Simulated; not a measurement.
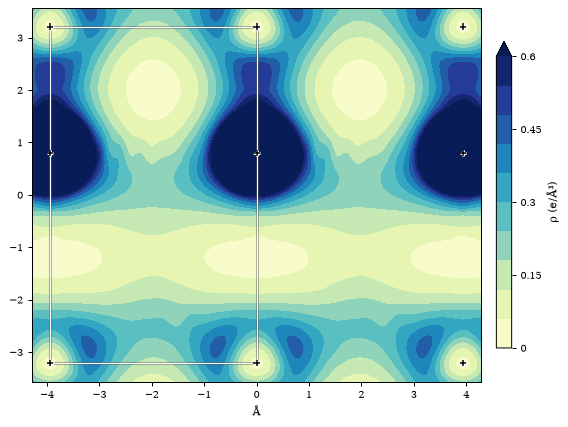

The valence pseudo-density on a plane through atoms (crosses mark nuclei in the plane).

These are results of DFT PBEsol, scalar-relativistic, plane waves, PAW, not measurements.

Candidates:
A. Ti$_{2}$C, a = 3.01 Å, b = 3.01 Å, c = 14.00 Å, α = 90.00°, β = 90.00°, γ = 120.00°. Space group R-3m; a cell that goes back to a database of computed crystals (as listed there, or changed since), not necessarily the ambient phase; computed pressure about 8 GPa in this cell; computed without spin polarisation.
B. SiGe, a = 3.94 Å, b = 3.94 Å, c = 6.42 Å, α = 90.00°, β = 90.00°, γ = 120.00°. Space group P6₃mc; a structure from a database of computed crystals, not necessarily the ambient phase; changed on purpose from its base cell (biaxial strain in the a-b plane, c and atoms relaxed: +1.0 %).
C. AlCu$_{3}$, a = 5.14 Å, b = 5.14 Å, c = 4.18 Å, α = 90.00°, β = 90.00°, γ = 120.00°. Space group P6₃/mmc; a cell that goes back to a database of computed crystals (as listed there, or changed since), not necessarily the ambient phase; computed without spin polarisation.

Which candidate gave the map?

Candidate B: SiGe on the (100) plane of the conventional cell, which holds Si and Ge. Si–Ge (2.41 Å): ρ at the midpoint is about 0.51 e/Å³.

Time and hardware: 3 timed runs behind this (inputs of 3 to 8 atoms) took 38 to 78 s of wall time each, on 1 to 2 threads of various AMD EPYC and Intel Xeon processors. Launch command of the longest: `dft run input.yaml --threads 2 --pin off --max-ram 7168MiB --backend cpu --events-out ev --progress --plain --runs-dir out`. The hosts were shared, and the program was a development build.
